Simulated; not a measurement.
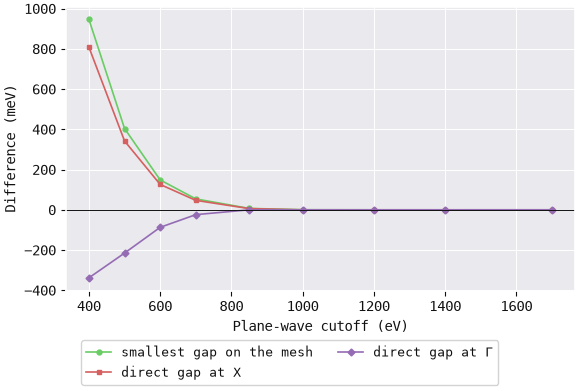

Gaps of CaSe, space group P1, 2 atoms in the cell, atoms moved at random, drawn with an rms of 0.05 Å (a = 4.18 Å, b = 4.18 Å, c = 4.18 Å, α = 60.00°, β = 60.00°, γ = 60.00°) as the plane-wave cutoff is raised, all else fixed. The plot shows differences from the last run. In reduced coordinates of the cell that was run, X is (0.5, 0, 0.5). Method: PBE, PseudoDojo standard (PBE files), no spin polarisation, no spin-orbit coupling, 6×6×6 k mesh, Fermi-Dirac smearing of 0.1 eV.

### Which plane-wave cutoff is enough for 10 meV?

The smallest gap on the mesh starts +946 meV from the last run and stays within 10 meV of it from 850 eV on. The direct gap at X starts +808 meV from the last run and stays within 10 meV of it from 850 eV on. The direct gap at Γ starts −338 meV from the last run and stays within 10 meV of it from 850 eV on.

```csv
plane-wave cutoff,smallest gap on the mesh (eV),direct gap at X (eV),direct gap at Γ (eV)
400 eV,2.998,3.808,3.027
500 eV,2.456,3.342,3.150
600 eV,2.200,3.126,3.278
700 eV,2.106,3.047,3.341
850 eV,2.059,3.006,3.365
1000 eV,2.052,3.000,3.365
1200 eV,2.052,3.000,3.365
1400 eV,2.052,3.000,3.365
1700 eV,2.052,3.000,3.365
```

Spin-orbit coupling is left out, which matters for Se. LDA, GGA and most meta-GGA functionals understate gaps.

Time and hardware: 9 timed runs behind this took 4.7 to 29 s of wall time each (median 13 s), on 2 threads of Arm Neoverse V1. Launch command: `dft run input.yaml --threads 2 --pin off --max-ram 5632MiB --backend cpu --events-out ev --progress --plain --runs-dir out`. The hosts were shared, so the times are rough. The program was a development build.
